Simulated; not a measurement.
System: Zr15N19 (cell with a defect).

Input file:

```
crystal:
  lattice:
    - [5.1632356756, -2.9809955072, 0.0]
    - [1.7210785585, -0.9936651691, -8.4679891756]
    - [6.8843142341, 5.9619910143, 0.0]
  atoms:
    - { symbol: Zr, position: [0.2283436716, 0.3298901155, 1.0], spin: 0.75 }
    - { symbol: Zr, position: [0.6223903314, 0.3301779073, 0.1996964239], spin: 0.75 }
    - { symbol: Zr, position: [0.0217708362, 0.3329784413, 0.4019921115] }
    - { symbol: Zr, position: [0.4237629477, 0.3329784413, 0.5980078885] }
    - { symbol: Zr, position: [0.8220867552, 0.3301779073, 0.8003035761], spin: 0.75 }
    - { symbol: Zr, position: [0.7699855418, 0.6936309958, 1.0], spin: 0.75 }
    - { symbol: Zr, position: [0.1823726611, 0.6620397684, 0.1961906922] }
    - { symbol: Zr, position: [0.5802418626, 0.6627462095, 0.3941325052] }
    - { symbol: Zr, position: [0.9743743679, 0.6627462095, 0.6058674948] }
    - { symbol: Zr, position: [0.3785633533, 0.6620397684, 0.8038093078] }
    - { symbol: Zr, position: [-0.0004847743, 1.0131167943, 1.0] }
    - { symbol: Zr, position: [0.3937750531, 1.0045779849, 0.2031925324] }
    - { symbol: Zr, position: [0.7994685751, 0.9958342898, 0.3981549596] }
    - { symbol: Zr, position: [0.1976235347, -0.0041657102, 0.6018450404] }
    - { symbol: Zr, position: [0.5969675855, 1.0045779849, 0.7968074676] }
    - { symbol: "N", position: [0.618594087, 0.1484337457, 1.0] }
    - { symbol: "N", position: [0.0186671839, 0.1418649241, 0.1982194826] }
    - { symbol: "N", position: [0.4214110082, 0.1385866767, 0.399362481] }
    - { symbol: "N", position: [0.8207734893, 0.1385866767, 0.600637519] }
    - { symbol: "N", position: [0.2168866666, 0.1418649241, 0.8017805174] }
    - { symbol: "N", position: [0.265934282, 0.3965567035, 0.2012432796] }
    - { symbol: "N", position: [0.669126178, 0.398062166, 0.3975558969] }
    - { symbol: "N", position: [0.0666820749, 0.398062166, 0.6024441031] }
    - { symbol: "N", position: [0.4671775616, 0.3965567035, 0.7987567204] }
    - { symbol: "N", position: [0.1180963004, 0.5897484858, 1.0] }
    - { symbol: "N", position: [0.5508428196, 0.5896335596, 0.1858984126] }
    - { symbol: "N", position: [0.9340945663, 0.6048069913, 0.4005231432] }
    - { symbol: "N", position: [0.3346177095, 0.6048069913, 0.5994768568] }
    - { symbol: "N", position: [0.7367412322, 0.5896335596, 0.8141015874] }
    - { symbol: "N", position: [0.3744868105, 0.8624068644, 1.0] }
    - { symbol: "N", position: [0.777597573, 0.8633657429, 0.2004980014] }
    - { symbol: "N", position: [0.1877695558, 0.8619836097, 0.3955078182] }
    - { symbol: "N", position: [0.583277374, 0.8619836097, 0.6044921818] }
    - { symbol: "N", position: [0.9780955744, 0.8633657429, 0.7995019986] }
  host:
    lattice:
      - [1.7210785585, 0.9936651691, 8.4679891756]
      - [-1.7210785585, 0.9936651691, 8.4679891756]
      - [0.0, -1.9873303381, 8.4679891756]
    atoms:
      - { symbol: Zr, position: [0.2221093396, 0.2221093396, 0.2221093396] }
      - { symbol: Zr, position: [0.7778906604, 0.7778906604, 0.7778906604] }
      - { symbol: Zr, position: [0.0, 0.0, 0.0] }
      - { symbol: "N", position: [0.6218242565, 0.6218242565, 0.6218242565] }
      - { symbol: "N", position: [0.8678856504, 0.8678856504, 0.8678856504] }
      - { symbol: "N", position: [0.1321143496, 0.1321143496, 0.1321143496] }
      - { symbol: "N", position: [0.3781757435, 0.3781757435, 0.3781757435] }
basis:
  ecutwfc: 420
  xc_grid: 2
kpoints:
  mp_grid: { grid: [3, 2, 3], shift: [0.0, 0.5, 0.0] }
hamiltonian:
  xc: pbe
scf:
  occupations: { method: gaussian, width: 0.01 }
output:
  forces: true
  stress: false
  eigenvalues: true
  populations: true
  charged_corrections: { defect_position: [0.86788565, 0.39634305, 1.0] }
  write_density: true
  write_potential: true
  elf: true
  volumetric_format: npy
magnetization:
  spin_polarized: true
relax:
  adjacent_minimum: "off"
  f_tol: 0.025
  max_steps: 45
```

Command:

```sh
dft run input.yaml --threads 4 --pin off --max-ram 10240MiB --backend cpu --events-out ev --progress --plain --runs-dir out
```

The program warned that a starting moment wasn't kept; spin-polarised.

Level of theory: DFT PBE, scalar-relativistic, plane waves, PAW.

### Predict the valence pseudo-density and electron localisation function between the atoms.

Zr–N (2.07 Å): the density is about 0.79 e/Å³ at the midpoint; the ELF peaks at about 0.80 in the valence shell of N, 0.6 Å from its nucleus, and drops to about 0.25 between the two atoms (no localised pair shows between them).
Zr–N (2.20 Å): ρ at the midpoint is about 0.59 e/Å³; the ELF peaks at about 0.85 in the valence shell of N, 0.7 Å from its nucleus, and drops to about 0.25 between the two atoms: no localised pair shows between them.
Zr–N (2.31 Å): ρ is about 0.46 e/Å³ halfway; the ELF peaks at about 0.80 in the valence shell of N, 0.7 Å from its nucleus, and drops to about 0.20 between the two atoms (no localised pair shows between them).
The ELF has a maximum of about 0.85 in the space between the atoms, on no atom or two-centre bond.

### Metal or insulator at this level of theory?

It has no gap at the Fermi level in this calculation.

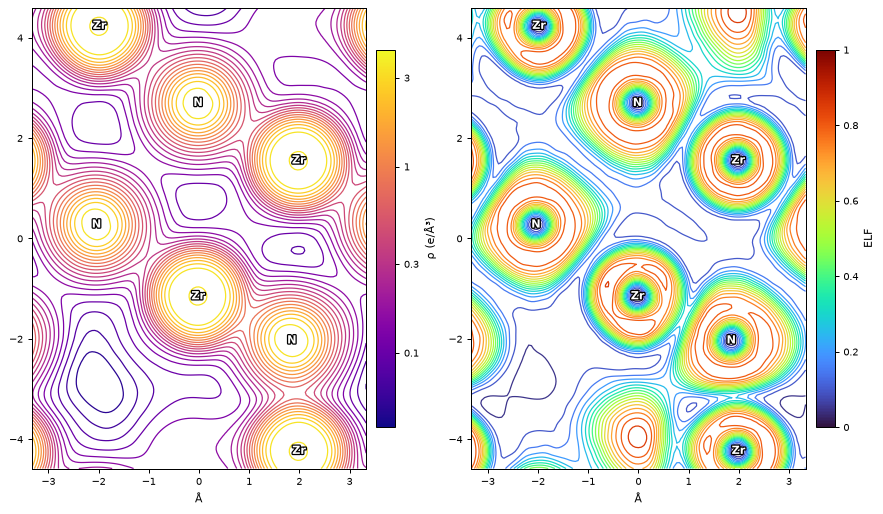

Computed valence pseudo-density and electron localisation function on the (001) plane of the calculation cell, in this order. 

Core electrons are frozen (PAW), and the valence fields are smoothed inside the atomic spheres.

The PBE relaxation behind this (34 atoms in its input) took 70 s of wall time on 4 threads of virtual AMD Turin (Zen 5), with a peak memory of 2 GiB. The machine was shared, and the program was a development build.
